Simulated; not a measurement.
The input:

```yaml
crystal:
  lattice:
    - [3.49446173, 0.0, 0.0]
    - [0.0, 3.49446173, 0.0]
    - [0.0, 0.0, 6.11629389]
  atoms:
    - { symbol: Pt, position: [0.0, 0.5, 0.0] }
    - { symbol: Pt, position: [0.5, 0.0, 0.5] }
    - { symbol: S, position: [0.0, 0.0, 0.25] }
    - { symbol: S, position: [0.0, 0.0, 0.75] }
kpoints:
  mp_grid: { grid: [8, 8, 5] }
  band_path:
    path:
      - [0.0, 0.0, 0.0]
      - [0.0, 0.5, 0.0]
      - [0.5, 0.5, 0.0]
      - [0.0, 0.0, 0.0]
      - [0.0, 0.0, 0.5]
      - [0.0, 0.5, 0.5]
      - [0.5, 0.5, 0.5]
      - [0.0, 0.0, 0.5]
    npoints: 10
scf:
  occupations: { method: fermi_dirac, width: 0.05 }
hamiltonian:
  xc: r2scan
  pseudopotentials: { kind: all_electron, lapw: { basis_error: 0.002 } }
output:
  forces: true
  stress: true
  eigenvalues: true
```

System: PtS, space group P4_2/mmc, 4 atoms in the cell.

r2SCAN, all-electron LAPW, no spin polarisation, no spin-orbit coupling, 8×8×5 k mesh.

What will the band structure look like? The path is Γ–X–M–Γ–Z–R–A–Z.

The material is gapped. The gap along this path is 0.81 eV and direct: both edges lie at M. Two bands meet at the valence-band top at M: it is doubly degenerate (spin aside). The top valence band spans 1.6 eV and the lowest conduction band 3.0 eV. The direct gaps are 5.19 eV at Γ, 0.81 eV at M and 2.29 eV at A.

Spin-orbit coupling is left out, which matters for Pt. LDA, GGA and most meta-GGA functionals understate gaps. The cell comes from a database of computed structures, and whether it is the stable form of this composition wasn't checked.

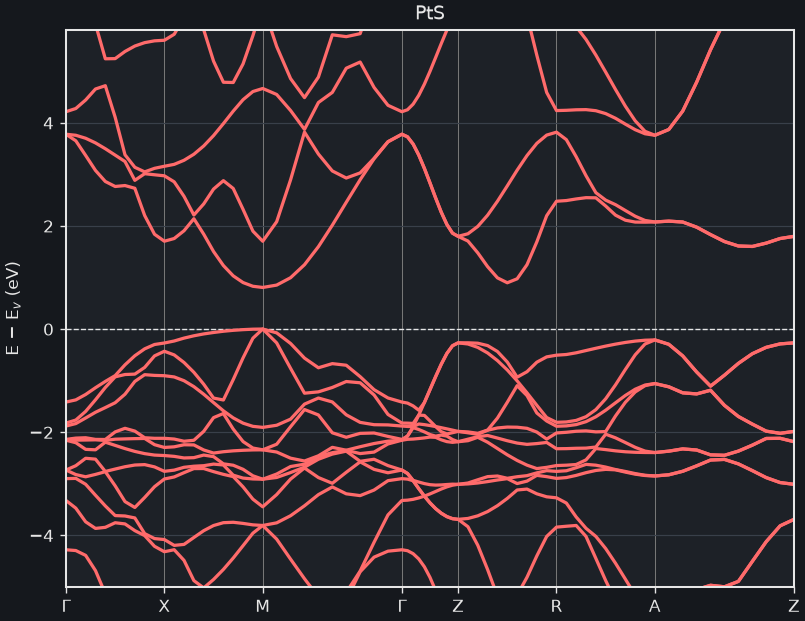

Band structure. Energies are counted from the top of the valence band. The path runs straight from each named point to the next.

Time and hardware: the r2SCAN band structure behind this (4 atoms in its input) took 46 s (wall time) on 2 threads of Arm Neoverse V2, with a peak memory of 0.69 GiB. The command was `dft run input.yaml --threads 2 --pin off --max-ram 8192MiB --backend cpu --events-out ev --progress --plain --runs-dir out`. The host was shared, and the program was a development build.
